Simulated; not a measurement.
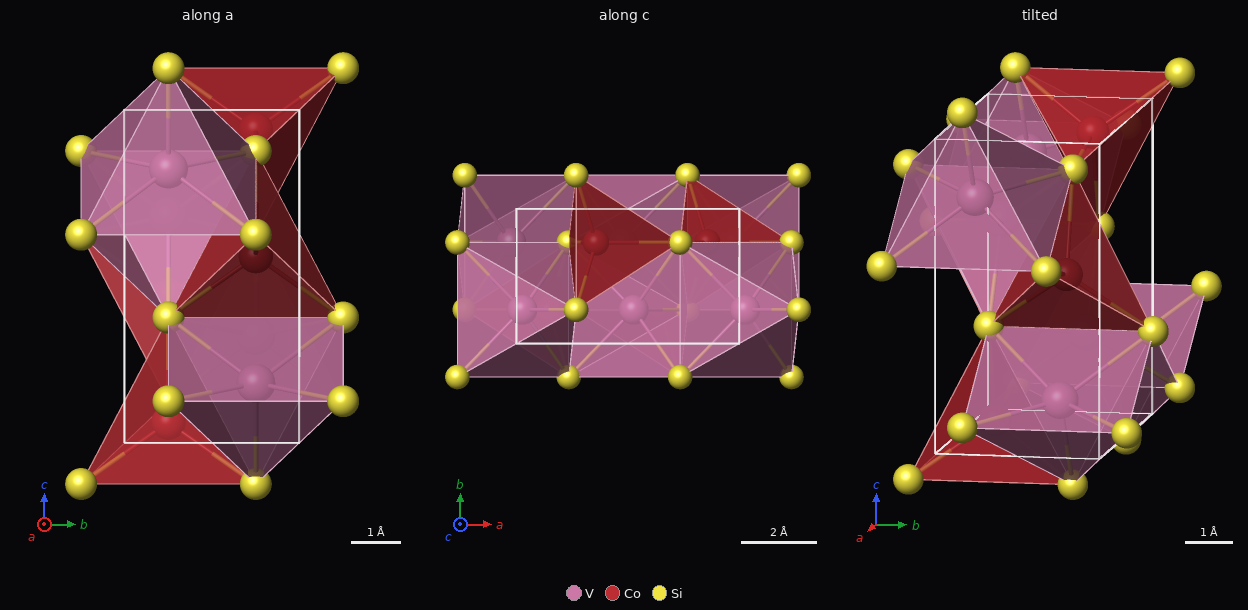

Drawn in the polyhedral manner and seen along the a axis, along the c axis and slightly off an axis. The conventional unit cell is outlined; an atom on or near a face, edge or corner is repeated at each equivalent position. Some atoms of the next cells are drawn as well.

Explain the picture.

- The stoichiometry is VCoSi.
- It belongs to space group Pnma (No. 62) and has a primitive orthorhombic lattice.
- Content of the cell: 4 V, 4 Co, 4 Si (Z = 4).
- V is coordinated by five Si at about 2.5 Å. The Co atoms are each bonded to four Si in a distorted tetrahedral arrangement at about 2.3 Å. The coordination shell of Si holds five V and four Co (about 2.5 Å to V, 2.3 Å to Co). Not all metal-metal contacts are counted.
- The bonds build a three-dimensional framework.

About the cell: it is a measured structure from the Crystallography Open Database, scaled to 99.8 % of the listed volume, and it is unrelaxed. A calculation with the program used it as input.

The run behind this (12 atoms in its input) needed 3.7 min (wall time) on one thread (processor not recorded). The program was a development build.
